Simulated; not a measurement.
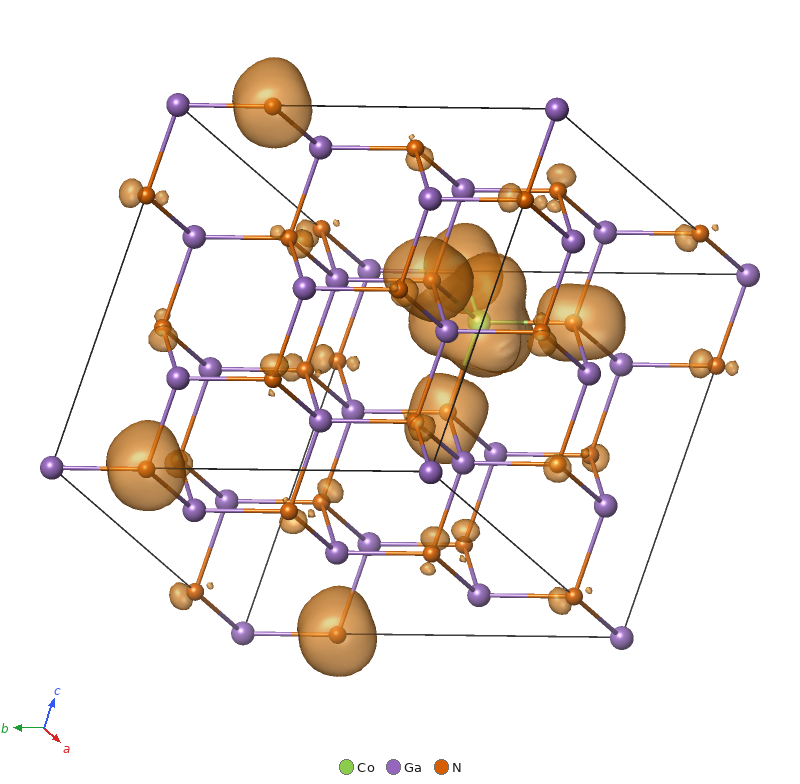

The picture shows: Ga15CoN16 (cell with a defect). Isosurface of the magnetisation density (up minus down) at +0.02 e/Å³ (orange), seen at an oblique angle. Sticks mark near contacts.

Spin-polarised.

Method: DFT PBE, scalar-relativistic, plane waves, PAW.

```xyz
32
Lattice="-4.5485 -4.5485 4.5485 4.5485 4.5485 4.5485 -4.5485 4.5485 -4.5485" Properties=species:S:1:pos:R:3 pbc="T T T"
Co   -4.5439    2.2614    2.2708
Ga   -4.5479   -0.0106    4.5430
Ga   -2.2727    2.2651    4.5425
Ga    0.0043    2.2614    2.2711
Ga   -2.2641   -0.0186    6.8168
Ga    0.0045    2.2612    6.8192
Ga   -4.5481    4.5332   -0.0010
Ga   -2.2666    6.8063   -0.0060
Ga   -4.5402    4.5330    4.5432
Ga   -6.8153    2.2652   -0.0007
Ga   -2.2757    4.5301    2.2737
Ga    0.0046    6.8099    2.2710
Ga   -6.8123   -0.0067    2.2741
Ga    0.0081    4.5382    4.5476
Ga   -2.2726    2.2578   -0.0009
Ga   -2.2759   -0.0068    2.2681
N    -5.6720    3.3904    3.4079
N    -1.1349    5.6704    1.1366
N    -3.4044    3.4008    5.6852
N    -1.1318    3.3988    3.4078
N     1.1438    5.6704    3.4053
N    -5.6816   -1.1511    3.4079
N    -1.1332    1.1252    5.6823
N     1.1423    3.3973    5.6823
N    -1.1318    1.1239    1.1342
N    -3.4076   -1.1498    5.6826
N    -3.4065    5.6737    3.4080
N    -5.6836    3.4009   -1.1433
N    -3.4075    5.6725   -1.1406
N    -5.6719    1.1324    1.1335
N    -3.4160    3.3899    1.1337
N    -3.4162    1.1326    3.4082
```

> Where is the spin, and how is it ordered?

The spin density sits on Co: +2.5 μB in one cell of 32 atoms, with smaller moments on other sites: N (up to +0.17 μB): a single local moment. The cell of the calculation (32 atoms) carries 4.0 μB of net spin moment.

The PBE relaxation behind this (32 atoms in its input) took 7.5 min of wall time on 4 threads of Arm Neoverse V1, with a peak memory of 1.7 GiB. Command: `dft run input.yaml --threads 4 --pin off --max-ram 10240MiB --backend cpu --events-out ev --progress --plain --runs-dir out`. The host was shared, so the time is rough. The program was a development build.
